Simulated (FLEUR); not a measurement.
# Li: 7 runs along one coordinate

System: Li (Fm-3m, 1 atom in the cell).
Method: Kohn-Sham DFT of a periodic cell, PBE, all-electron, no spin polarisation (FLEUR MaX-R8.1 (later development tree)).

The 7 runs differ only in the geometry, by an even scaling of the cell at fixed fractional positions. The structure derives from an entry of the Crystallography Open Database.

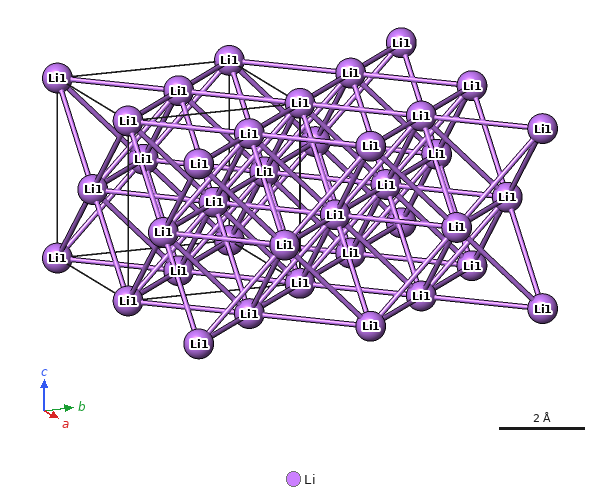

Figure 1. The structure of run 4 (ball-and-stick view of the cell 4 times as large as that of the calculation, set on its symmetry axes, repeated 2 × 2 × 1, seen slightly off an axis; atoms are numbered from 1 in the order of the input).

### Input of run 4
```
<?xml version="1.0" encoding="UTF-8" standalone="no"?>
<fleurInput fleurInputVersion="0.39">
   <comment>
      Li                                                                                                  
   </comment>
   <calculationSetup>
      <cutoffs Kmax="3.8" Gmax="11.8" GmaxXC="11.8" numbands="0"/>
      <scfLoop itmax="60" minDistance="0.00001" maxIterBroyd="15" imix="Anderson" alpha="0.05" precondParam="0.0" spinf="2.0" sdNocoIR="T"/>
      <coreElectrons ctail="T" frcor="F" kcrel="0" coretail_lmax="0"/>
      <xcFunctional name="pbe" relativisticCorrections="F"/>
      <magnetism jspins="1"/>
      <soc l_soc="F" theta="0.0" phi="0.0" spav="F"/>
      <expertModes spex="0" secvar="F"/>
      <geometryOptimization l_f="T" forcealpha="1.0" forcemix="BFGS" epsdisp="0.0005" epsforce="0.0002"/>
      <ldaU l_linMix="F" mixParam="0.05" spinf="1.0"/>
   </calculationSetup>
   <cell>
      <bzIntegration valenceElectrons="3.0" mode="hist" fermiSmearingEnergy="0.00183747">
         <kPointListSelection listName="default-1"/>
         <!-- k-points included here -->
         <xi:include xmlns:xi="http://www.w3.org/2001/XInclude" href="kpts.xml"> </xi:include>
      </bzIntegration>
      <!-- symmetry operations included here -->
      <xi:include xmlns:xi="http://www.w3.org/2001/XInclude" href="sym.xml"> </xi:include>
      <bulkLattice scale="1.0">
         <bravaisMatrix>
            <row-1>    0.0000000000000000     4.1611769263691993     4.1611769263691993</row-1>
            <row-2>    4.1611769263691993     0.0000000000000000     4.1611769263691993</row-2>
            <row-3>    4.1611769263691993     4.1611769263691993     0.0000000000000000</row-3>
         </bravaisMatrix>
      </bulkLattice>
   </cell>
   <atomSpecies>
      <species name="Lithium (Li)" element="Li" atomicNumber="3">
         <mtSphere radius="2.66" gridPoints="879" logIncrement="0.012"/>
         <atomicCutoffs lmax="11" lnonsphr="8"/>
         <electronConfig flipSpins="F">
            <coreConfig></coreConfig>
            <valenceConfig>(1s1/2) (2s1/2)</valenceConfig>
            <stateOccupation state="(2s1/2)" spinUp="0.500000" spinDown="0.500000"/>
         </electronConfig>
         <energyParameters s="2" p="2" d="3" f="4"/>
         <lo type="SCLO" l="0" n="1" eDeriv="0"/>
         <lo type="SCLO" l="1" n="2" eDeriv="2"/>
         <lo type="SCLO" l="2" n="3" eDeriv="2"/>
      </species>
   </atomSpecies>
   <atomGroups>
      <atomGroup species="Lithium (Li)">
         <relPos label="                   1">.0000000000 .0000000000 .0000000000</relPos>
         <force calculate="T" relaxXYZ="TTT"/>
      </atomGroup>
   </atomGroups>
   <output dos="F" band="F" slice="F">
      <checks vchk="F" cdinf="F"/>
      <bandDOS minEnergy="-.5*Htr" maxEnergy="0.5*Htr" sigma="0.015" storeEVData="T"/>
      <vacuumDOS vacdos="F" integ="F" star="F" nstars="0" locx1="0.0" locy1="0.0" locx2="0.0" locy2="0.0" nstm="0" tworkf="0.0"/>
      <unfoldingBand unfoldBand="F" supercellX="1" supercellY="1" supercellZ="1"/>
      <plotting iplot="0" polar="F">
         <plot TwoD="T" vec1="  1.0  0.0  0.0" vec2="  0.0  1.0  0.0" vec3="  0.0  0.0  1.0" zero="  0.0  0.0  0.0" file="plot"/>
      </plotting>
      <chargeDensitySlicing numkpt="0" minEigenval="0.0" maxEigenval="0.0" nnne="0" pallst="F"/>
      <specialOutput eonly="F"/>
      <moessbauerParams electricFieldGradient="T" isomerShift="T" coreHyperfine="T" valenceHyperfine="T"/>
      <magneticCircularDichroism mcd="F" energyLo="-10.0" energyUp="0.0"/>
   </output>
  <!-- We include the file relax.xml here to enable relaxations (see documentation) -->
  <xi:include xmlns:xi="http://www.w3.org/2001/XInclude" href="relax.xml"> <xi:fallback/> </xi:include>
</fleurInput>
```

Command:
```bash
inpgen -f crystal.txt -profile fastHighL; fleur_MPI
```

Run 2 has the same physical settings and fractional positions; its lattice vectors (Å) are:
```
   0.000000    2.172240    2.172240
   2.172240    0.000000    2.172240
   2.172240    2.172240    0.000000
```

### Results, with one run withheld

| run | volume per atom (Å³) | free energy per atom, from the lowest run given (meV) |
| --- | --- | --- |
| 1 | 20.073 | 0.00 |
| 2 | 20.500 | ? |
| 3 | 20.927 | 0.91 |
| 4 | 21.354 | 2.40 |
| 5 | 21.781 | 4.51 |
| 6 | 22.208 | 7.17 |
| 7 | 22.635 | 10.35 |

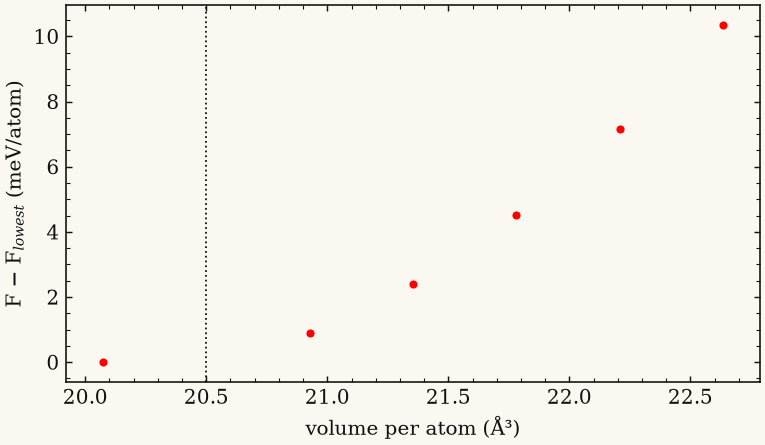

Figure 2. Free energy per atom of the runs given; the dotted line marks run 2.

What should run 2 give?

A cubic polynomial in V^(−2/3) (the Birch–Murnaghan form), fitted to the 6 runs given, misses them by under 0.01 meV per atom. With x = V^(−2/3) − 0.12946 Å⁻², it reads F = 2.9073 − 1147.5 x + 1.1252e+05 x² − 2.8774e+05 x³ (meV per atom). At run 2 it gives 0.09 meV per atom, and the run itself gives 0.09. The fit has its minimum at 20.236 Å³ per atom, where V d²F/dV² gives 13.8 GPa: the bulk modulus at this level, since symmetry fixes the shape and the positions.

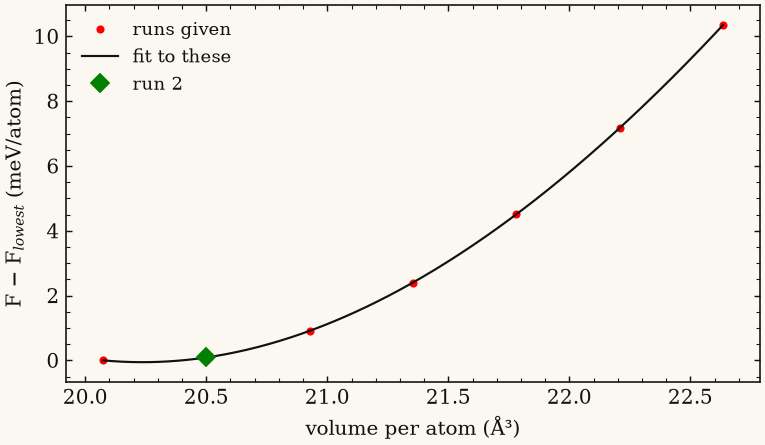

Figure 3. The fit and the withheld run.

### Output (run 2)
```
Welcome to FLEUR        (www.flapw.de)
      MaX-Release 8.1          (www.max-centre.eu)

 ========== k-point set info ==========
 Selected k-point list: default-1
 k-point list type: mesh
 10 x 10 x 10
 Number of k points: 47

 ------------Calculation Setup---------------------------
 Number of MPI-tasks      :            1
 Number of PE/node        :            1
 Number of OMP-threads    :            1
 Most efficient MPI parallelization for:
           1          47
 Additional eigenvalue parallelization possible
 Number of basis functions:          153
 Approximate size of matrices (H+S) per k-point:         0.000 GB
 --------------------------------------------------------
Nuclear radius smaller than smallest radial mesh point for atom type 1 -- skipping its core isomer shift
Nuclear radius smaller than smallest radial mesh point for atom type 1 -- skipping its isomer shift

 Iteration:     1   Distance:       0.80497025 me/bohr^3
Nuclear radius smaller than smallest radial mesh point for atom type 1 -- skipping its core isomer shift
Nuclear radius smaller than smallest radial mesh point for atom type 1 -- skipping its isomer shift

 Iteration:     2   Distance:       0.75307954 me/bohr^3
Nuclear radius smaller than smallest radial mesh point for atom type 1 -- skipping its core isomer shift
Nuclear radius smaller than smallest radial mesh point for atom type 1 -- skipping its isomer shift

 Iteration:     3   Distance:       0.07356897 me/bohr^3
Nuclear radius smaller than smallest radial mesh point for atom type 1 -- skipping its core isomer shift
Nuclear radius smaller than smallest radial mesh point for atom type 1 -- skipping its isomer shift

 Iteration:     4   Distance:       0.00931203 me/bohr^3
Nuclear radius smaller than smallest radial mesh point for atom type 1 -- skipping its core isomer shift
Nuclear radius smaller than smallest radial mesh point for atom type 1 -- skipping its isomer shift

 Iteration:     5   Distance:       0.00261655 me/bohr^3
Nuclear radius smaller than smallest radial mesh point for atom type 1 -- skipping its core isomer shift
Nuclear radius smaller than smallest radial mesh point for atom type 1 -- skipping its isomer shift

 Iteration:     6   Distance:       0.00008342 me/bohr^3
Nuclear radius smaller than smallest radial mesh point for atom type 1 -- skipping its core isomer shift
Nuclear radius smaller than smallest radial mesh point for atom type 1 -- skipping its isomer shift

 Iteration:     7   Distance:       0.00014535 me/bohr^3
Nuclear radius smaller than smallest radial mesh point for atom type 1 -- skipping its core isomer shift
Nuclear radius smaller than smallest radial mesh point for atom type 1 -- skipping its isomer shift

 Iteration:     8   Distance:       0.00000063 me/bohr^3

 ********************************************************************
 Run finished successfully
 Stop message:
   all done
 ********************************************************************
```

Wall-clock times: PBE equation of state (6 runs), 4.3 to 4.7 s each; PBE single point, 7.2 s. They ran on one thread of Arm Neoverse V2. This isn't a like-for-like benchmark. The hosts were shared with other jobs.
